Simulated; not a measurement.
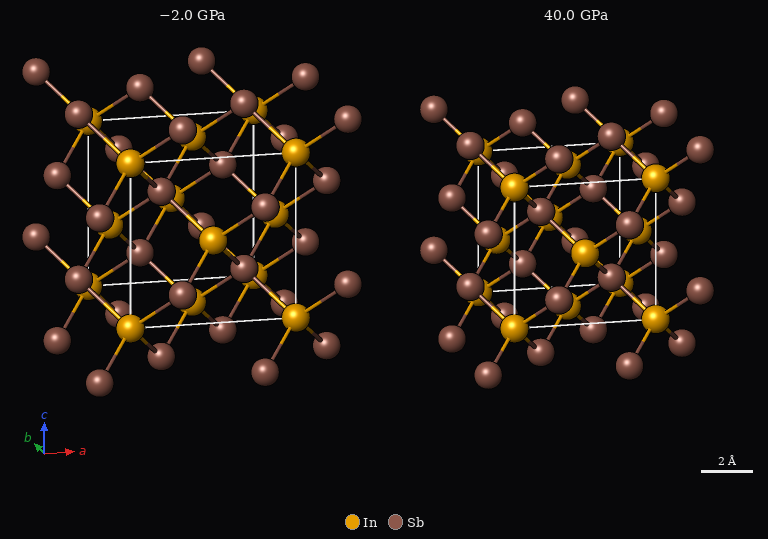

Crystalline InSb (set up in F-43m), relaxed (cell and atoms) at several target pressures. The picture shows the first and the last member. Style: ball-and-stick. Shown: the conventional cell (4 times the calculation's cell), slightly off an axis. Lengths and directions refer to the drawn axes.

Computed with an electronic-structure code: DFT PBE, scalar-relativistic, plane waves, PAW. Settings: plane-wave cutoff 420 eV; k-point mesh 12 × 12 × 12; occupations gaussian; smearing width 0.1 eV; no spin polarisation; cell and atoms relaxed; force threshold 0.008 eV/Å.

```csv
pressure (GPa),volume (Å³/atom),a (Å)
−2.0,38.934,6.779
0.0,36.482,6.633
2.0,34.817,6.531
5.0,?,?
10.0,30.584,6.255
20.0,27.638,6.047
40.0,24.243,5.788
```

One row is withheld. What does the calculation give there?

Answer. Murnaghan's form V = V₀(1 + B′P/B₀)^(−1/B′), with V₀ = 36.482 Å³ from the row at zero pressure, fits the other rows with B₀ = 37.1 GPa and B′ = 4.25 (largest miss 0.149 Å³). At 5.0 GPa it gives 36.482 × (1 + 4.25 × 5.0/37.1)^(−1/4.25) = 32.795 Å³ per atom. The calculation gives 32.864 Å³/atom (a = 6.406 Å). The estimate is 0.069 Å³/atom too low. From the first member to the last: In–Sb 2.935 → 2.506 Å.

The whole series:

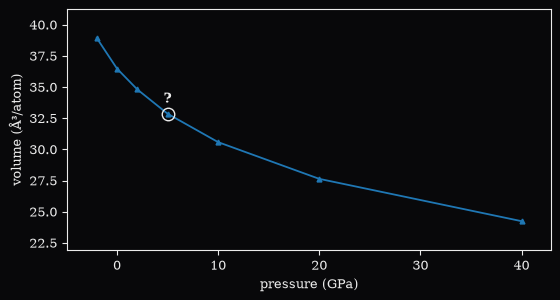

Cost: 7 of the runs behind this (inputs of 2 atoms) needed 31 to 46 s of wall time each (median 38 s), on one thread of Arm Neoverse V1. Of these: PBE cell relaxation, 31 s. Launch command: `dft run input.yaml --threads 1 --pin off --max-ram 2560MiB --backend cpu --events-out ev --progress --plain --runs-dir out`. The hosts were shared, and the program was a development build.
